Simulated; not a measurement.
## W$_{9}$C$_{8}$: nudged elastic band (part 3 of 3)

Continued. System: W$_{9}$C$_{8}$ (slab, 17 atoms in the cell). Method: DFT PBEsol, scalar-relativistic, plane waves, PAW, PAW set soft_1; cutoff 420 eV, 4×5×1 k-mesh, Gaussian smearing of 0.05 eV. The structure derives from an entry of the Crystallography Open Database. The run did not end well. The input holds or restrains some coordinates. It belongs to a series of runs on one base structure; here: band between the two ends.

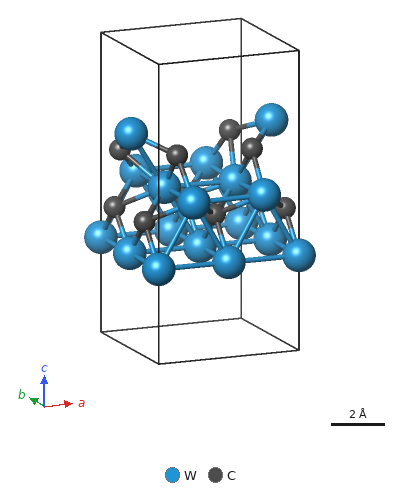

**Figure 1.** The starting structure (ball-and-stick view of the cell of the calculation, with the vacuum cut short, seen slightly off an axis). An atom can appear more than once, as a periodic image.

### The last band as extended XYZ (Å, eV, eV/Å)
```
17
Lattice="5.8060 0.0000 0.0000 0.0000 5.6630 0.0000 0.0000 0.0000 15.1901" Properties=species:S:1:pos:R:3:forces:R:3 image=0 energy=-94272.04005
W     0.0000    0.0000    1.0000    0.0985   0.2292  -0.1718
C     0.0064    1.4023    2.5504    0.0008  -0.0004   0.0015
W     1.4626    0.0195    3.4626   -0.0007  -0.0022   0.0017
C     1.3871    1.4823    5.0104   -0.0018   0.0017   0.0009
W     0.0000    2.8315    1.0000   -0.0496  -0.5167  -0.6117
C    -0.0331    4.2594    2.4994    0.0015  -0.0017  -0.0012
W     1.4252    2.8246    3.4570   -0.0010   0.0039   0.0003
C     0.2747    4.4482    4.6844    0.0010   0.0008  -0.0004
W     2.9030    0.0000    1.0000    0.0919   0.1456   0.8193
C     2.9310    1.4283    2.5692    0.0004  -0.0002  -0.0003
W     4.3593   -0.0099    3.5066   -0.0017  -0.0045  -0.0004
C     4.4489    1.4055    5.0022   -0.0002  -0.0008  -0.0001
W     2.9030    2.8315    1.0000   -0.1407   0.1427  -0.0347
C     2.8692    4.2423    2.6295   -0.0008  -0.0001  -0.0002
W     4.3435    2.8170    3.4352   -0.0015   0.0042  -0.0033
C     4.7324    4.2516    5.0732    0.0014  -0.0007   0.0019
W    -0.0693    2.5307    5.7572    0.0024  -0.0010  -0.0015
17
Lattice="5.8060 0.0000 0.0000 0.0000 5.6630 0.0000 0.0000 0.0000 15.1901" Properties=species:S:1:pos:R:3:forces:R:3 image=1 energy=-94271.57169
W     0.0000    0.0000    1.0000    0.1722  -0.2060  -0.0145
C     0.0196    1.3911    2.5247   -0.1344  -0.1689   0.1206
W     1.4669    0.0225    3.5248   -0.9572  -0.0220  -0.2808
C     2.4971    1.4095    5.0131    2.3823   0.4732   0.4721
W     0.0000    2.8315    1.0000    0.0235  -0.0641  -0.7031
C    -0.0044    4.2493    2.4881    0.2755   0.3789   0.1601
W     1.4776    2.8327    3.3672   -0.0328   0.5088   0.1111
C     0.6838    4.0748    5.0784    0.9369  -0.7001   0.5815
W     2.9030    0.0000    1.0000   -0.0209  -0.1679   1.0250
C     2.9295    1.4100    2.5288   -0.2947   0.0750  -0.2061
W     4.3895    0.0249    3.5190    0.1070   0.0920  -0.2137
C     4.1418    1.5136    5.0987   -2.7547   0.1422   0.2432
W     2.9030    2.8315    1.0000    0.2828   0.3764  -0.2472
C     2.9342    4.2936    2.6327    0.2574  -0.1717  -0.1554
W     4.3778    2.8382    3.4051   -0.2680  -0.0744   0.2271
C     5.1780    4.2566    4.9097   -0.0527   0.2276  -0.4200
W     0.3717    1.9265    5.3900    0.0777  -0.6991  -0.7000
17
Lattice="5.8060 0.0000 0.0000 0.0000 5.6630 0.0000 0.0000 0.0000 15.1901" Properties=species:S:1:pos:R:3:forces:R:3 image=2 energy=-94271.92120
W     0.0000    0.0000    1.0000   -0.0951   0.2414  -0.0631
C     0.0083    1.4014    2.5680   -0.0583   0.0371  -0.1840
W     1.4474    0.0019    3.5433    0.2027   0.0650  -0.1135
C     1.5319    1.4680    5.0128   -0.7140  -0.4776   0.0856
W     0.0000    2.8315    1.0000    0.0302  -0.3592  -0.2700
C     0.0294    4.2775    2.5116   -0.0005  -0.1808  -0.0629
W     1.4742    2.8230    3.4438    0.0146   0.1767  -0.2905
C     1.0442    4.2451    5.0938   -0.0564   0.0021   0.0235
W     2.9030    0.0000    1.0000   -0.0483   0.1729   0.9603
C     2.8711    1.4319    2.5647    0.1636  -0.0449   0.0611
W     4.3546    0.0305    3.4837   -0.1111  -0.2228  -0.1399
C     4.3654    1.4825    5.0255    0.3696  -0.1227   0.0092
W     2.9030    2.8315    1.0000    0.1468   0.1732  -0.0533
C     2.9342    4.2592    2.6371    0.0431   0.0511   0.0700
W     4.3791    2.8214    3.4765   -0.1168   0.0412  -0.2712
C     5.4907    4.3806    4.7186   -0.0275   0.2469  -0.0245
W     0.0906    2.4713    5.7278    0.2577   0.2004   0.2628
17
Lattice="5.8060 0.0000 0.0000 0.0000 5.6630 0.0000 0.0000 0.0000 15.1901" Properties=species:S:1:pos:R:3:forces:R:3 image=3 energy=-94271.27789
W     0.0000    0.0000    1.0000    0.1550  -0.4873  -0.4301
C     0.0299    1.3761    2.5207   -0.1318   0.0823  -0.0592
W     1.4559   -0.0875    3.4522   -0.0341   0.3911  -0.0506
C     0.8456    1.1954    4.9392   -0.6396   0.3586   0.0873
W     0.0000    2.8315    1.0000    0.1313  -0.1307  -1.1888
C     0.0326    4.2163    2.5470    0.1041  -0.0243  -0.1108
W     1.4425    2.7669    3.4172    0.0811  -0.2051  -0.1682
C     1.2374    4.1315    4.9725    0.2709   0.3568   0.0642
W     2.9030    0.0000    1.0000    0.2223  -0.2735   1.0789
C     2.9286    1.3988    2.6014   -0.0780   0.0073   0.1178
W     4.4419   -0.0475    3.4587   -0.1211  -0.0895   0.0582
C     5.0325    1.2705    4.9483    0.3296  -0.3672  -0.1304
W     2.9030    2.8315    1.0000    0.1773  -0.2731   0.2907
C     2.9528    4.2086    2.5743   -0.0715  -0.0928  -0.0388
W     4.4376    2.7872    3.4389    0.0931   0.1236   0.0003
C     4.8675    4.2352    4.9451   -0.6962  -0.1256   0.2999
W     0.0729    2.8256    5.8145    0.2076   0.7494   0.1796
17
Lattice="5.8060 0.0000 0.0000 0.0000 5.6630 0.0000 0.0000 0.0000 15.1901" Properties=species:S:1:pos:R:3:forces:R:3 image=4 energy=-94271.79891
W     0.0000    0.0000    1.0000   -0.0224  -0.3048  -0.1447
C     0.0428    1.4460    2.4840   -0.0098   0.0013   0.0050
W     1.4433    0.0425    3.4220   -0.0130   0.0343   0.0216
C     0.4940    1.8086    5.0923    0.0766   0.1043   0.0702
W     0.0000    2.8315    1.0000    0.0396   0.3903  -0.6948
C    -0.0052    4.2321    2.5470    0.0142   0.0043  -0.0115
W     1.4792    2.8588    3.4474   -0.0062   0.0048   0.0178
C     1.5156    4.4138    4.9863    0.0487   0.0189  -0.0083
W     2.9030    0.0000    1.0000   -0.1737  -0.0785   0.1988
C     2.9183    1.4279    2.6179    0.0161  -0.0038   0.0072
W     4.3256   -0.0682    3.4140   -0.0202  -0.0070   0.0037
C     5.2963    0.9899    4.7474   -0.0345  -0.0898  -0.0498
W     2.9030    2.8315    1.0000    0.2159  -0.1848   0.5811
C     2.8850    4.2362    2.5469   -0.0233  -0.0100   0.0002
W     4.4225    2.7605    3.5026   -0.0366   0.0227  -0.0186
C     4.4400    4.1681    5.0308   -0.0690  -0.0155   0.0115
W     0.1702    3.5705    5.9351   -0.0024   0.1131   0.0109
17
Lattice="5.8060 0.0000 0.0000 0.0000 5.6630 0.0000 0.0000 0.0000 15.1901" Properties=species:S:1:pos:R:3:forces:R:3 image=5 energy=-94271.72814
W     0.0000    0.0000    1.0000    0.0737  -0.3876  -0.4905
C    -0.0146    1.3725    2.4972   -0.0389  -0.0365   0.0120
W     1.4104    0.0218    3.5034   -0.0111  -0.0234   0.0416
C     0.5554    1.7793    4.8001   -0.0148  -0.0653  -0.1887
W     0.0000    2.8315    1.0000    0.1095   0.0261  -0.3858
C     0.0226    4.2468    2.5398    0.0137   0.0106  -0.0056
W     1.4893    2.8525    3.4121   -0.0027  -0.0071  -0.0107
C     1.5216    4.2282    5.0070   -0.0184  -0.0951   0.0143
W     2.9030    0.0000    1.0000   -0.0827  -0.0117   0.7494
C     2.9030    1.3750    2.6296   -0.0142  -0.0274   0.0055
W     4.3641   -0.0611    3.4682    0.0167   0.0119   0.0312
C     5.4959    0.8153    5.1393    0.0262   0.0000   0.2222
W     2.9030    2.8315    1.0000    0.1402  -0.1161   0.1203
C     2.9303    4.2466    2.5454    0.0274   0.0136   0.0031
W     4.3741    2.7613    3.3952   -0.0304   0.0062  -0.0492
C     4.3077    4.0051    4.9652   -0.0583  -0.0636  -0.0365
W    -0.0515    4.6741    5.9231   -0.1358   0.7656  -0.0327
17
Lattice="5.8060 0.0000 0.0000 0.0000 5.6630 0.0000 0.0000 0.0000 15.1901" Properties=species:S:1:pos:R:3:forces:R:3 image=6 energy=-94272.04005
W     0.0000    0.0000    1.0000   -0.0496  -0.5167  -0.6117
C    -0.0331    1.4279    2.4994    0.0015  -0.0017  -0.0012
W     1.4252   -0.0069    3.4570   -0.0009   0.0039   0.0003
C     0.2747    1.6167    4.6844    0.0010   0.0008  -0.0004
W     0.0000    2.8315    1.0000    0.0985   0.2292  -0.1718
C     0.0064    4.2338    2.5504    0.0008  -0.0004   0.0015
W     1.4626    2.8510    3.4626   -0.0006  -0.0022   0.0017
C     1.3871    4.3138    5.0104   -0.0018   0.0017   0.0009
W     2.9030    0.0000    1.0000   -0.1407   0.1427  -0.0347
C     2.8692    1.4108    2.6295   -0.0008  -0.0001  -0.0002
W     4.3435   -0.0145    3.4352   -0.0015   0.0042  -0.0033
C     4.7324    1.4201    5.0732    0.0014  -0.0007   0.0019
W     2.9030    2.8315    1.0000    0.0919   0.1456   0.8193
C     2.9310    4.2598    2.5692    0.0004  -0.0002  -0.0002
W     4.3593    2.8216    3.5066   -0.0018  -0.0045  -0.0004
C     4.4489    4.2370    5.0022   -0.0003  -0.0008  -0.0001
W    -0.0693    5.3622    5.7572    0.0024  -0.0010  -0.0015
```

The run was set up as follows.

### Input
```yaml
crystal:
  lattice:
    - [5.806, 0.0, 0.0]
    - [0.0, 5.663, 0.0]
    - [0.0, 0.0, 15.19012]
  atoms:
    - { symbol: W, position: [0.0, 0.0, 0.0658323] }
    - { symbol: C, position: [0.00111066, 0.24762861, 0.16789788] }
    - { symbol: W, position: [0.25191688, 0.00343797, 0.22795373] }
    - { symbol: C, position: [0.23890511, 0.26174493, 0.32984907] }
    - { symbol: W, position: [0.0, 0.5, 0.0658323] }
    - { symbol: C, position: [-0.00569877, 0.75214296, 0.16454031] }
    - { symbol: W, position: [0.24547879, 0.49878457, 0.22758271] }
    - { symbol: C, position: [0.04731601, 0.78548799, 0.3083868] }
    - { symbol: W, position: [0.5, 0.0, 0.0658323] }
    - { symbol: C, position: [0.50482314, 0.25220795, 0.16913635] }
    - { symbol: W, position: [0.75082437, -0.00174833, 0.23084688] }
    - { symbol: C, position: [0.76625202, 0.2481886, 0.32930341] }
    - { symbol: W, position: [0.5, 0.5, 0.0658323] }
    - { symbol: C, position: [0.49418309, 0.74911772, 0.17310528] }
    - { symbol: W, position: [0.74810361, 0.49744037, 0.22614842] }
    - { symbol: C, position: [0.81509521, 0.75077671, 0.33398345] }
    - { symbol: W, position: [-0.01193992, 0.44688739, 0.37901282] }
basis:
  ecutwfc: 420.0
kpoints:
  mp_grid: { grid: [4, 5, 1] }
hamiltonian:
  xc: pbesol
  pseudopotentials: { kind: paw, paw: { folder: soft_1 } }
scf:
  occupations: { method: gaussian, width: 0.05 }
  lower_state_search: "off"
neb:
  images: 5
  f_tol: 0.03
  initial_path: idpp
  max_iterations: 40
  constraints: [{ sites: [0, 4, 8, 12] }]
  final_atoms:
    - { symbol: W, position: [0.0, 0.0, 0.0658323] }
    - { symbol: C, position: [-0.00569877, 0.25214296, 0.16454031] }
    - { symbol: W, position: [0.24547879, -0.00121543, 0.22758271] }
    - { symbol: C, position: [0.04731601, 0.28548799, 0.3083868] }
    - { symbol: W, position: [0.0, 0.5, 0.0658323] }
    - { symbol: C, position: [0.00111066, 0.74762861, 0.16789788] }
    - { symbol: W, position: [0.25191688, 0.50343797, 0.22795373] }
    - { symbol: C, position: [0.23890511, 0.76174493, 0.32984907] }
    - { symbol: W, position: [0.5, 0.0, 0.0658323] }
    - { symbol: C, position: [0.49418309, 0.24911772, 0.17310528] }
    - { symbol: W, position: [0.74810361, -0.00255963, 0.22614842] }
    - { symbol: C, position: [0.81509521, 0.25077671, 0.33398345] }
    - { symbol: W, position: [0.5, 0.5, 0.0658323] }
    - { symbol: C, position: [0.50482314, 0.75220795, 0.16913635] }
    - { symbol: W, position: [0.75082437, 0.49825167, 0.23084688] }
    - { symbol: C, position: [0.76625202, 0.7481886, 0.32930341] }
    - { symbol: W, position: [-0.01193992, 0.94688739, 0.37901282] }
  order_check: true
```

Command:
```bash
dft run input.yaml --threads 4 --pin off --max-ram 10240MiB --backend cpu --events-out ev --progress --plain --runs-dir out
```

### What the run reported

| quantity | value |
| --- | --- |
| outcome | stopped at the time limit |
| highest image above the start (band not converged) | 0.762 eV |
| highest image above the end | 0.762 eV |
| hardware | 4 threads of Arm Neoverse V2, 24 GiB of memory available, shared host |
| wall time | 57 min (CPU time 2.5 h) |
| peak memory | 3.4 GiB |

### What went wrong

The run was cut off by its time limit, so the output is incomplete. The program warns: the PAW datasets were made with another functional.
